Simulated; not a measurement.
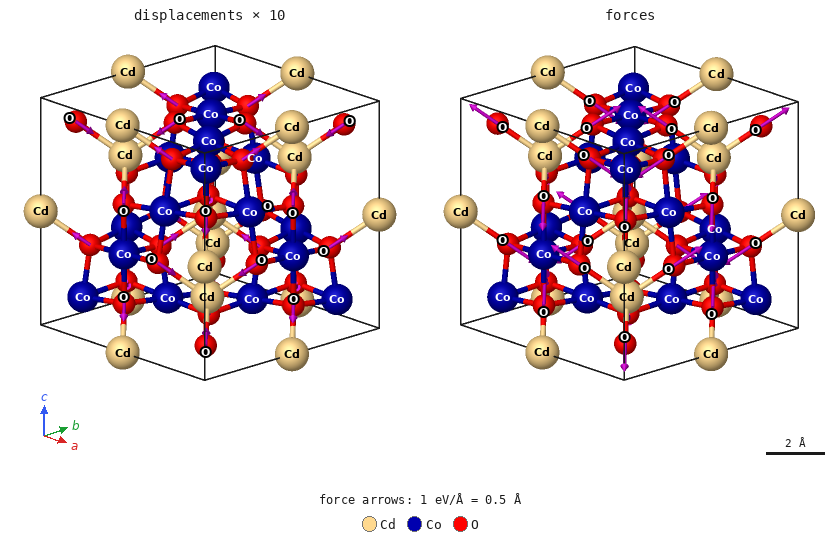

Left: a crystal of CdCo$_{2}$O$_{4}$ (set up in Fd-3m) in its unrelaxed database cell, with purple arrows for the displacements applied to it (without the part that the change of the cell carries along). Right: the displaced structure with the computed forces. Besides, all lengths are scaled by −0.3 % (volume −1.0 %). A ball-and-stick model of the conventional cell (4 times the calculation's cell), seen from a free direction. Lengths and directions refer to the drawn axes.

Level of theory: DFT PBE, scalar-relativistic, plane waves, PAW. (plane-wave cutoff 420 eV; k-point mesh 6 × 6 × 6; occupations gaussian; smearing width 0.02 eV; no spin polarisation)

Question: How do the forces relate to the distortion?

Answer: The O atoms are displaced by 0.08 Å relative to the cell. No relaxation follows. The energy rises by 58.7 meV per atom. Pressure: 5.0 GPa before, 5.9 GPa after. The largest forces, 2.4 eV/Å, act on 8 O atoms of the calculation's cell. The forces point straight back along the displacements (cosine −1.00). The gap on the k-mesh goes from 0.78 to 0.73 eV. Among the bonded contacts that change: Cd–O 2.117 → 2.030 Å, Co–O 1.929 → 1.961 Å. The space group stays Fd-3m (No. 227).

Timing: of two timed runs behind this (PBE single point; inputs of 14 atoms), the shorter took 8.2 s of wall time and the longer 10 s, on 2 threads of Arm Neoverse V1. Launch command: `dft run input.yaml --threads 2 --pin off --max-ram 3584MiB --backend cpu --events-out ev --progress --plain --runs-dir out`. The hosts were shared, and the program was a development build.
